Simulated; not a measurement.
The calculation's input:

```
crystal:
  lattice:
    - [0.0, 2.88574, 5.115665]
    - [2.630497, 0.0, 5.115665]
    - [2.630497, 2.88574, 0.0]
  atoms:
    - { symbol: Ge, position: [0.72649, 0.27351, 0.72649] }
    - { symbol: Ge, position: [0.27351, 0.72649, 0.27351] }
    - { symbol: Ge, position: [0.218133, 0.218133, 0.781867] }
    - { symbol: Ge, position: [0.781867, 0.781867, 0.218133] }
hamiltonian:
  xc: { exchange: pbe, correlation: pbe, exx: { coeff: 0.25, omega: 0.2 } }
  pseudopotentials: { kind: paw }
kpoints:
  mp_grid: { grid: [4, 4, 4] }
scf:
  occupations: { method: fermi_dirac, width: 0.05 }
output:
  forces: true
  stress: true
  eigenvalues: true
  write_density: true
  write_potential: true
  elf: true
  volumetric_format: npy
```

Command:

```sh
dft run input.yaml --threads 2 --pin off --max-ram 5632MiB --backend cpu --events-out ev --progress --plain --runs-dir out
```

Below, planes, directions and counts refer to the conventional cell (a = 5.26 Å, b = 5.77 Å, c = 10.23 Å, α = 90.00°, β = 90.00°, γ = 90.00°).

Space group Fmmm; a cell that goes back to a database of computed crystals (as listed there, or changed since), not necessarily the ambient phase; computed pressure about −3 GPa in this cell.

All numbers below come from Kohn-Sham DFT of a periodic cell, HSE06 form with a typed share of exact exchange, built-in PAW.

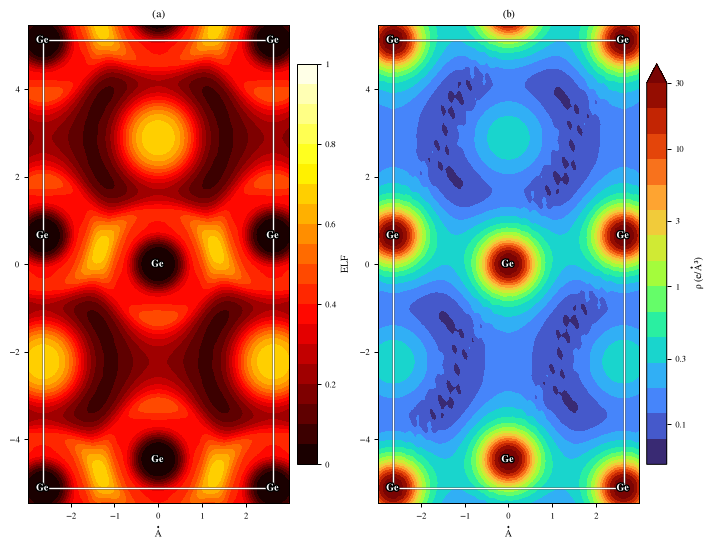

Ge. (a) ELF; (b) valence charge density (pseudo) on the (010) plane of the conventional cell.

Core electrons are frozen (PAW), and the valence fields are smoothed inside the atomic spheres.

> Read the bonding off the picture.

- The section cuts through Ge sites.
- Ge–Ge (2.71 Å): the density is about 0.32 e/Å³ at the midpoint; the ELF peaks at about 0.70 between the atoms.
- Between the atoms the lowest density in this plane is 0.05 e/Å³.

> Does the calculation make it a metal, or give it a gap?

It is gapless in this calculation (a metal or semimetal).

Time and hardware: a run of the calculation behind this (4 atoms in its input) took 68 s (wall time) on 2 threads of Intel Xeon at 2.7 GHz, with a peak memory of 1.4 GiB. The host was shared, so the time is rough. The program was a development build.
